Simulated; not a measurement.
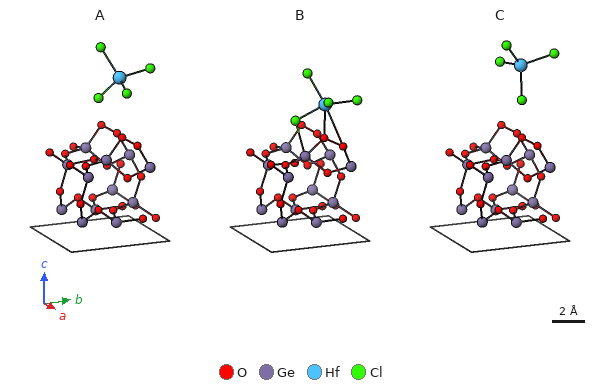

3 geometries from one constrained relaxation of a slab of composition HfGe₁₂Cl₄O₂₄ (cut from the P3_221 phase), in shuffled order. The picture is a ball-and-stick view of the cell of the calculation, outlined in the plane, without the vacuum (origin shifted), seen slightly off an axis.

Case: 1 HfCl4 a cell, tilted, over a top O site. The slab is the (0 1 1) face of GeO2 with HfCl4 on it. 18 atoms are held fixed.

Level of theory: DFT PBE+D3(BJ), scalar-relativistic, plane waves, PAW. (plane-wave cutoff 420 eV; k-point mesh 2 × 2 × 1; occupations gaussian; smearing width 0.05 eV; no spin polarisation; dipole correction; atoms relaxed in a fixed cell; force threshold 0.04 eV/Å; at most 100 steps)

### Order the frames from highest to lowest energy.

C, A, B. They are steps 0, 20, 41, at +1.179 eV per cell of the calculation, +0.708 eV per cell of the calculation relative to the last. The largest move is that of a Cl atom, 4.04 Å at 30° to the normal (−c side). Largest moves by element: Cl 4.04 Å, Hf 2.70 Å, O 0.75 Å, Ge 0.29 Å. The cell stays as it was. Near-neighbour distances that change, for instance: Cl–Ge 6.518 → 2.364 Å, Hf–O 4.633 → 2.139 Å, Hf–O 5.397 → 2.984 Å, Cl–Hf 2.320 → 2.597 Å. New bonds form: Cl–Ge (6.52 → 2.36 Å), Hf–O (4.63 → 2.14 Å). Among the angles between lasting bonds that change: O–Ge–O 117.6° → 150.8°, Cl–Hf–Cl 109.5° → 82.7°, Cl–Hf–Cl 109.5° → 129.5°. The energy falls by 1.179 eV per cell of the calculation in 41 geometry steps. Largest force component: 1.5 eV/Å at the start, 0.039 eV/Å at the end. The forces were under the threshold at step 7, but the run went on from there. Cost: 17 min on 4 threads of AMD EPYC 9R14 (Zen 4), with other jobs on the host, peak memory 7.4 GiB.

Limits of the set-up: the periodic images lie only 7.6 Å apart, so the values are limited by the cell's size.
